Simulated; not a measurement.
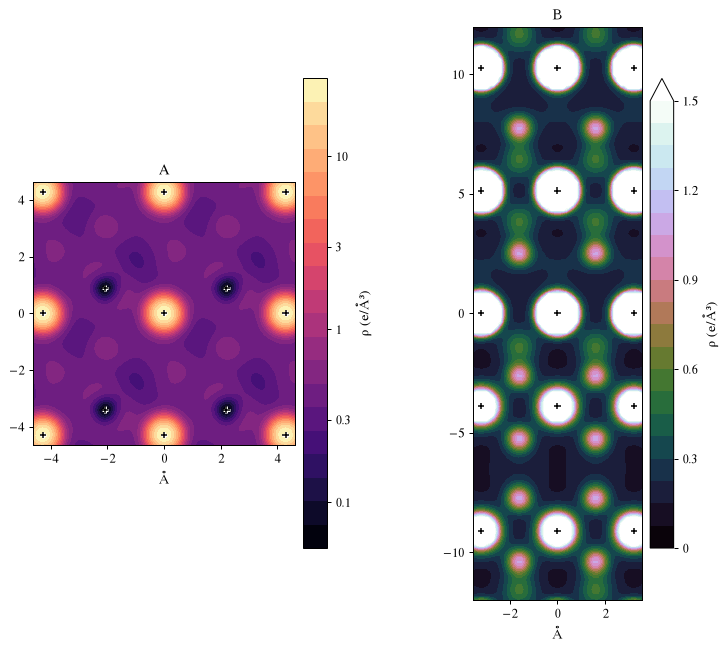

The valence electron density of 2 systems, each on a plane through atoms (crosses mark nuclei in the plane).

These are results of DFT PBEsol, scalar-relativistic, plane waves, PAW, not measurements.

System 1: Hf₃N₂, the (100) plane of the conventional cell. Space group R-3m; a cell that goes back to a database of computed crystals (as listed there, or changed since), not necessarily the ambient phase; computed pressure about −2 GPa in this cell.

```
CELL_PARAMETERS angstrom
3.19885 0.00000 0.00000
-1.59943 2.77029 0.00000
0.00000 0.00000 23.26453
ATOMIC_POSITIONS crystal
Hf 0.66667 0.33333 0.11275
Hf 0.33333 0.66667 0.44609
Hf 0.00000 0.00000 0.77942
Hf 0.00000 0.00000 0.22058
Hf 0.66667 0.33333 0.55391
Hf 0.33333 0.66667 0.88725
Hf 0.00000 0.00000 0.00000
Hf 0.66667 0.33333 0.33333
Hf 0.33333 0.66667 0.66667
N 0.33333 0.66667 0.27858
N 0.00000 0.00000 0.61192
N 0.66667 0.33333 0.94525
N 0.33333 0.66667 0.05475
N 0.00000 0.00000 0.38808
N 0.66667 0.33333 0.72142
```

System 2: MnSi, the (010) plane of the conventional cell. Space group P2₁3; changed on purpose from its base cell (volume × 0.88, shape and atoms relaxed); computed pressure about 36 GPa in this cell; spin-polarised.

```yaml
crystal:
  lattice:
    - [4.28428, 0.00000, 0.00000]
    - [0.00000, 4.28428, 0.00000]
    - [0.00000, 0.00000, 4.28428]
  atoms:
    - { symbol: Mn, position: [0.14035, 0.14035, 0.14035] }
    - { symbol: Mn, position: [0.35965, 0.85965, 0.64035] }
    - { symbol: Mn, position: [0.64035, 0.35965, 0.85965] }
    - { symbol: Mn, position: [0.85965, 0.64035, 0.35965] }
    - { symbol: Si, position: [0.84660, 0.84660, 0.84660] }
    - { symbol: Si, position: [0.65340, 0.15340, 0.34660] }
    - { symbol: Si, position: [0.34660, 0.65340, 0.15340] }
    - { symbol: Si, position: [0.15340, 0.34660, 0.65340] }
```

> Which map belongs to which system?

Panel A is system 2, MnSi: the plane holds Mn and Si. Mn–Si (2.27 Å): the density is about 0.53 e/Å³ at the midpoint. Panel B is system 1, Hf₃N₂: the plane holds Hf and N.

Wall-clock times: PBEsol single point (5 atoms), 43 s on one thread of Intel Xeon 6975P-C (Granite Rapids); PBEsol relaxation (8 atoms), 55 s on 2 threads of Intel Xeon Platinum 8488C (Sapphire Rapids). Launch command of the longer: `dft run input.yaml --threads 2 --pin off --max-ram 5120MiB --backend cpu --events-out ev --progress --plain --runs-dir out`. Each time covers all that its run computed. The hosts were shared with other jobs. The program was a development build.
